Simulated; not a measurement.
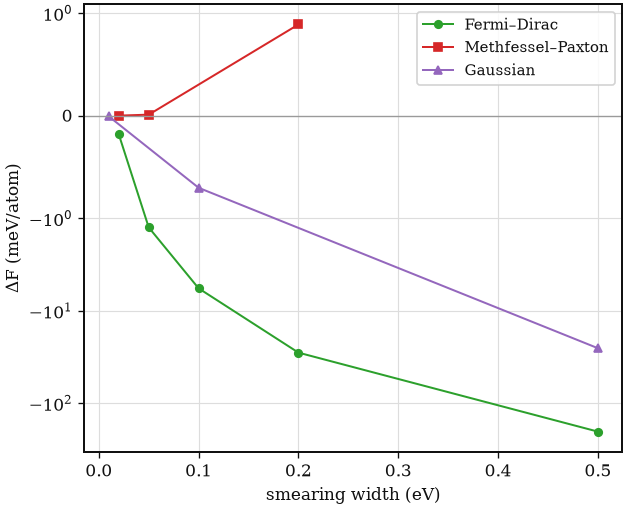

Free energy against smearing width for several smearing schemes.
Ti₂O₃ (R-3c, 10 atoms in the cell); DFT PBEsol, scalar-relativistic, plane waves, PAW; cutoff 420 eV, 12×12×12 k-mesh.
ΔF is counted from the tetrahedron result.

**How far does each scheme shift the free energy at its largest width?**

Fermi–Dirac smearing: −200 meV/atom at 0.5 eV. Methfessel–Paxton smearing: within 1 meV/atom of zero at 0.2 eV. Gaussian smearing: −25 meV/atom at 0.5 eV. Fermi–Dirac and Gaussian smearing lower the free energy by a term of second order in the width, Fermi–Dirac the more as its tails are broader at the same width; Methfessel–Paxton and cold smearing are built to cancel that term.

Time and hardware: 12 timed runs behind this (PBEsol single point; inputs of 10 atoms) took 48 to 77 s of wall time each (median 51 s), on 2 threads of Intel Xeon at 2.5 GHz (Skylake/Cascade Lake). The hosts were shared, and the program was a development build.
